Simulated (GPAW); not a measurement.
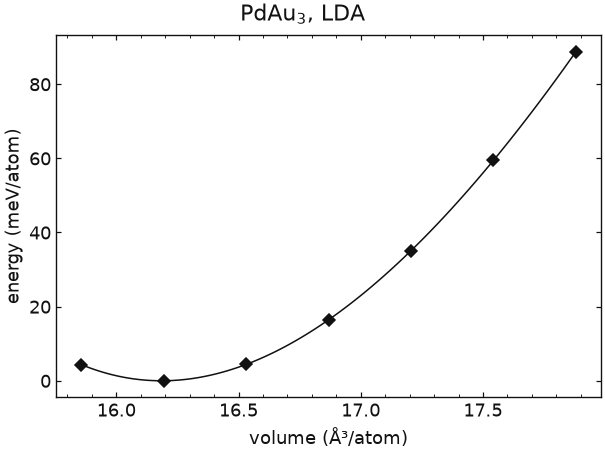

The picture above shows the energy against volume for PdAu₃, space group Pm-3m (No. 221).

Starting cell:
```yaml
crystal:
  lattice:
    - [4.07108, 0.00000, 0.00000]
    - [0.00000, 4.07108, 0.00000]
    - [0.00000, 0.00000, 4.07108]
  atoms:
    - { symbol: Au, position: [0.50000, 0.50000, 0.00000] }
    - { symbol: Au, position: [0.50000, 0.00000, 0.50000] }
    - { symbol: Au, position: [0.00000, 0.50000, 0.50000] }
    - { symbol: Pd, position: [0.00000, 0.00000, 0.00000] }
```

Method: PAW DFT in plane waves, on a grid or in atomic orbitals, no spin polarisation; energies at scaled volumes of the given cell, shape and fractions fixed, counted from the fit's minimum, third-order Birch-Murnaghan fit (GPAW 26.7.0). Level: LDA.

| setting | value |
| --- | --- |
| k mesh | 7×7×7 |
| occupations | Fermi–Dirac |
| smearing width | 0.05 eV |
| potentials | GPAW PAW data sets (gpaw data 1.2.1) |
| wave cutoff | 600 eV |
| program settings | basis pw |

This calculation gives: equilibrium volume 16.18 Å³/atom and bulk modulus 200 GPa.

Now Au is replaced by Cu on all its sites, which gives Cu₃Pd in the same structure. Predict the effect.

The equilibrium volume falls from 16.18 to 11.87 Å³/atom (−27 %) and the bulk modulus falls from 200 to 195 GPa (−2.5 %).

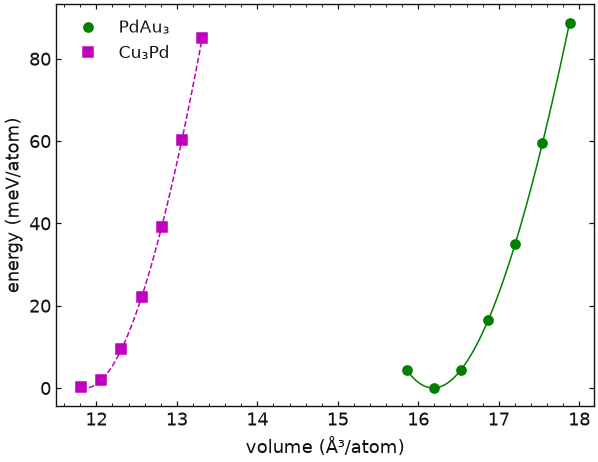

The two results together.

For PdAu₃, limits of the calculation: spin-orbit coupling left out, heavy elements.

V0 and the bulk modulus come from third-order Birch–Murnaghan fits.

Time and hardware: of two timed runs behind this (LDA equation of state; inputs of 4 atoms), the shorter took 3.6 min of wall time and the longer 3.8 min, on one thread of Arm Neoverse V2. The hosts were shared, so the times are rough.
